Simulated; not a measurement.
System: ZnGa15P16 (cell with a defect).

Input file:

```
crystal:
  lattice:
    - [-5.4384489043, 5.4384489043, -5.4384489043]
    - [-5.4384489043, -5.4384489043, 5.4384489043]
    - [5.4384489043, 5.4384489043, 5.4384489043]
  atoms:
    - { symbol: Zn, position: [0.25, 0.25, 0.5], spin: 0.2 }
    - { symbol: Ga, position: [0.0, 0.5, 0.5] }
    - { symbol: Ga, position: [0.0, 0.25, 0.75] }
    - { symbol: Ga, position: [0.75, 0.75, 0.5] }
    - { symbol: Ga, position: [0.75, 0.5, 0.75] }
    - { symbol: Ga, position: [0.75, 0.25, 0.0] }
    - { symbol: Ga, position: [0.5, 0.0, 0.5] }
    - { symbol: Ga, position: [0.5, 0.75, 0.75] }
    - { symbol: Ga, position: [0.5, 0.5, 0.0] }
    - { symbol: Ga, position: [0.5, 0.25, 0.25] }
    - { symbol: Ga, position: [0.25, 0.0, 0.75] }
    - { symbol: Ga, position: [0.25, 0.75, 0.0] }
    - { symbol: Ga, position: [0.25, 0.5, 0.25] }
    - { symbol: Ga, position: [0.0, 0.0, 0.0] }
    - { symbol: Ga, position: [0.0, 0.75, 0.25] }
    - { symbol: Ga, position: [0.75, 0.0, 0.25] }
    - { symbol: P, position: [0.0, 0.0, 0.25], spin: 0.2 }
    - { symbol: P, position: [0.75, 0.25, 0.25] }
    - { symbol: P, position: [0.75, 0.0, 0.5] }
    - { symbol: P, position: [0.5, 0.5, 0.25] }
    - { symbol: P, position: [0.5, 0.25, 0.5], spin: 0.2 }
    - { symbol: P, position: [0.5, 0.0, 0.75] }
    - { symbol: P, position: [0.25, 0.75, 0.25] }
    - { symbol: P, position: [0.25, 0.5, 0.5], spin: 0.2 }
    - { symbol: P, position: [0.25, 0.25, 0.75], spin: 0.2 }
    - { symbol: P, position: [0.25, 0.0, 0.0] }
    - { symbol: P, position: [0.0, 0.75, 0.5] }
    - { symbol: P, position: [0.0, 0.5, 0.75] }
    - { symbol: P, position: [0.0, 0.25, 0.0] }
    - { symbol: P, position: [0.75, 0.75, 0.75] }
    - { symbol: P, position: [0.75, 0.5, 0.0] }
    - { symbol: P, position: [0.5, 0.75, 0.0] }
  host:
    lattice:
      - [0.0, 2.7192244521, 2.7192244521]
      - [2.7192244521, 0.0, 2.7192244521]
      - [2.7192244521, 2.7192244521, 0.0]
    atoms:
      - { symbol: Ga, position: [0.0, 0.0, 0.0] }
      - { symbol: P, position: [0.25, 0.25, 0.25] }
basis:
  ecutwfc: 420
  xc_grid: 2
kpoints:
  mp_grid: { grid: [2, 2, 2], shift: [0.5, 0.5, 0.5] }
hamiltonian:
  xc: pbesol
scf:
  occupations: { method: gaussian, width: 0.02 }
  lower_state_search: "off"
output:
  forces: true
  stress: false
  eigenvalues: true
  populations: true
  charged_corrections:
    defect_position: [0.25, 0.25, 0.5]
    epsilon: [[12.621, 0.0, 0.0], [0.0, 12.621, 0.0], [0.0, 0.0, 12.621]]
  write_density: true
  write_potential: true
  elf: true
  volumetric_format: npy
magnetization:
  spin_polarized: true
relax:
  adjacent_minimum: "off"
  f_tol: 0.03
  max_steps: 40
```

Command:

```sh
dft run input.yaml --threads 8 --pin off --max-ram 16384MiB --backend cpu --events-out ev --progress --plain --runs-dir out
```

Spin-polarised.

Level of theory: DFT PBEsol, scalar-relativistic, plane waves, PAW.

> Predict the valence pseudo-density and electron localisation function between the atoms.

Ga–P (2.36 Å): ρ is about 0.52 e/Å³ halfway; the ELF peaks at about 0.90 in the valence shell of P, 0.7 Å from its nucleus, and is about 0.75 at the midpoint.
Zn–P (2.35 Å): ρ at the midpoint is about 0.49 e/Å³; the ELF peaks at about 0.90 in the valence shell of P, 0.7 Å from its nucleus, and is about 0.65 at the midpoint.

> Does the calculation give a band gap?

It has no gap at the Fermi level in this calculation.

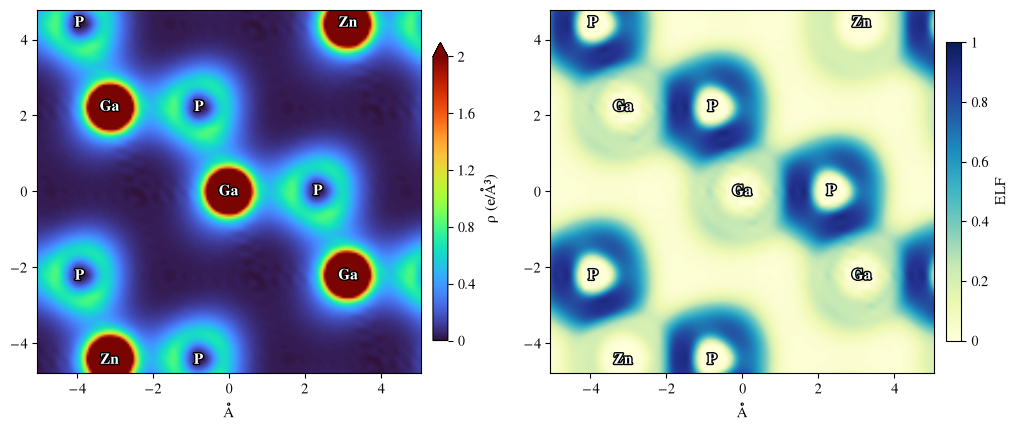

Computed valence pseudo-density and electron localisation function on the (010) plane of the calculation cell, in this order. 

Core electrons are frozen (PAW), and the valence fields are smoothed inside the atomic spheres.

The PBEsol relaxation behind this (32 atoms in its input) took 35 s on 8 threads of Arm Neoverse V1, with a peak memory of 2.3 GiB. The machine was shared with other jobs. The program was a development build.
